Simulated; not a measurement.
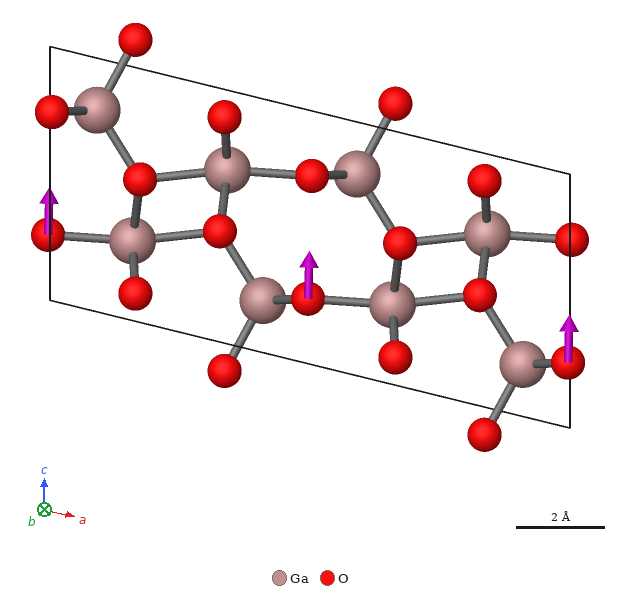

Solid Ga2O3 (C2/m): O9 (one in each cell of 10 atoms) is moved towards the nearest copy of atom 10 (O) at 2.811 Å, all else fixed. The picture shows the reference cell. The purple arrows give the direction of positive displacement. A ball-and-stick model of the conventional cell (2 times the calculation's cell), seen along the b axis. Lengths and directions refer to the drawn axes.

Level of theory: DFT r2SCAN, scalar-relativistic, plane waves, PAW. Set-up: plane-wave cutoff 500 eV; k-point mesh 8 × 8 × 4; occupations gaussian; smearing width 0.05 eV; no spin polarisation. Energies (free energies at the smearing named) are counted from the relaxed crystal.

Input file:
```yaml
crystal:
  lattice:
    - [6.1278415757, -1.5195305764, 0.0025325578]
    - [6.1278415757, 1.5195305764, 0.0025325578]
    - [-1.388385266, 0.0, 5.6399772456]
  atoms:
    - { symbol: Ga, position: [0.0905209738, 0.0905209738, 0.7947888382] }
    - { symbol: Ga, position: [0.9094790262, 0.9094790262, 0.2052111618] }
    - { symbol: Ga, position: [0.6587278752, 0.6587278752, 0.3144766576] }
    - { symbol: Ga, position: [0.3412721248, 0.3412721248, 0.6855233424] }
    - { symbol: O, position: [0.164214331, 0.164214331, 0.1091577328] }
    - { symbol: O, position: [0.835785669, 0.835785669, 0.8908422672] }
    - { symbol: O, position: [0.1733419983, 0.1733419983, 0.5635248269] }
    - { symbol: O, position: [0.8266580017, 0.8266580017, 0.4364751731] }
    - { symbol: O, position: [0.4962851429, 0.4962851429, 0.256237361] }
    - { symbol: O, position: [0.5037148571, 0.5037148571, 0.743762639] }
basis:
  ecutwfc: 500
kpoints:
  mp_grid: { grid: [8, 8, 4] }
hamiltonian:
  xc: r2scan
scf:
  occupations: { method: gaussian, width: 0.05 }
output:
  forces: true
  stress: true
  eigenvalues: true
```

Run as
```bash
dft run input.yaml --threads 2 --pin off --max-ram 5120MiB --backend cpu --events-out ev --progress --plain --runs-dir out
```

Predict the energy profile (the displacement: −0.20, −0.16, −0.12, −0.08, −0.04, 0.00, 0.08, 0.12, 0.16, 0.20 Å).

Answer.
```csv
displacement (Å),E − E(ref) (meV/cell)
−0.20,106.2
−0.16,67.9
−0.12,38.3
−0.08,17.1
−0.04,4.3
0.00,0.0
0.08,17.7
0.12,40.5
0.16,73.1
0.20,116.3
```

The lowest computed point lies at the displacement 0.00 Å (0.0 meV/cell). The end points stand at 106.2 meV/cell (−0.20 Å) and 116.3 meV/cell (0.20 Å). A fit over the points gives a curvature at zero of about 5.4 eV/Å². The well is nearly symmetric. The distortion takes the space group from C2/m to Cm.

As a plot:

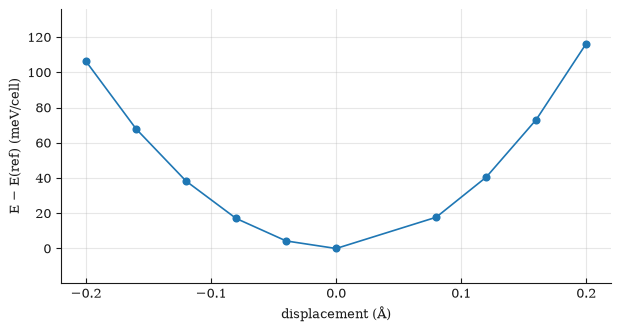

Time and hardware: 10 of the runs behind this (r2SCAN single point; inputs of 10 atoms) needed 20 to 58 s of wall time each (median 21 s), on 2 threads of Intel Xeon 6975P-C (Granite Rapids) or Intel Xeon at 2.5 GHz (Skylake/Cascade Lake). The hosts were shared, so the times are rough. The program was a development build.
